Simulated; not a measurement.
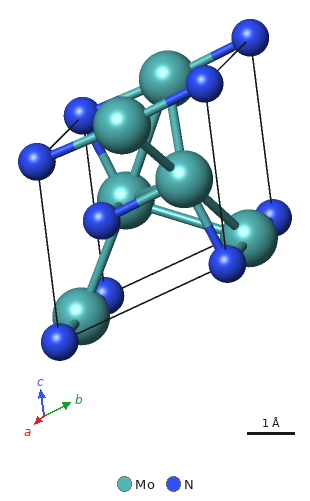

Starting frame of a dynamics run of a 6-atom cell of Mo$_{2}$N (set up in I4_1/amd). The picture is a ball-and-stick view of the simulation cell, seen slightly off an axis. Bonds to atoms that aren't drawn are left out.

All numbers below come from DFT, PAW plane waves, PBE.

Input file:
```yaml
crystal:
  lattice:
    - [0.0, 4.179442, 0.0]
    - [4.179442, 0.0, 0.0]
    - [2.089721, 2.089721, -3.980421]
  atoms:
    - { symbol: Mo, position: [0.258, 0.258, 0.484] }
    - { symbol: Mo, position: [0.008, 0.508, 0.984] }
    - { symbol: Mo, position: [0.492, 0.992, 0.016] }
    - { symbol: Mo, position: [0.742, 0.742, 0.516] }
    - { symbol: "N", position: [0.0, 0.0, 0.0] }
    - { symbol: "N", position: [0.75, 0.25, 0.5] }
kpoints:
  mp_grid: { grid: [4, 4, 4] }
magnetization:
  spin_polarized: false
scf:
  occupations: { method: gaussian, width: 0.1 }
hamiltonian:
  pseudopotentials: { kind: paw }
  xc: pbe
basis:
  ecutwfc: 420
md:
  timestep: 1.0
  n_steps: 40
  ensemble: nvt_langevin
  temperature: 900.0
  initial_velocities: maxwell_boltzmann
  seed: 82532
```

Run as
```bash
dft run input.yaml --threads 2 --pin off --max-ram 2560MiB --backend cpu --events-out ev --progress --plain --runs-dir out
```

### Predict how the run goes.

The mean temperature in the second half is 732 K (standard deviation 124 K). The potential energy in the second half lies on average 56.1 meV per atom above the first frame. In the second half of the run the atoms are, in the root-mean-square, this far from where they began (common drift taken out): Mo 0.10 Å, N 0.09 Å. The run lasts only 40 fs, too short to tell vibration from diffusion.

Along the run (each row but the first and the last is the mean over the interval that it begins):

| time (fs) | potential energy (meV/atom) | T (K) |
| --- | --- | --- |
| 0.0 | 0.0 | 750 |
| 6.0 | 37.9 | 664 |
| 12.0 | 64.5 | 491 |
| 18.0 | 65.1 | 625 |
| 24.0 | 50.0 | 837 |
| 30.0 | 46.4 | 806 |
| 36.0 | 58.3 | 580 |

The paths of the atoms, magnified 5 times:

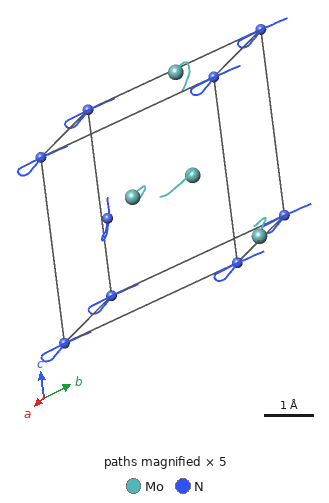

Limits of the set-up: the k-point mesh may be coarse for a cell with partly filled bands.

The run took roughly 4 core-minutes on a shared host.
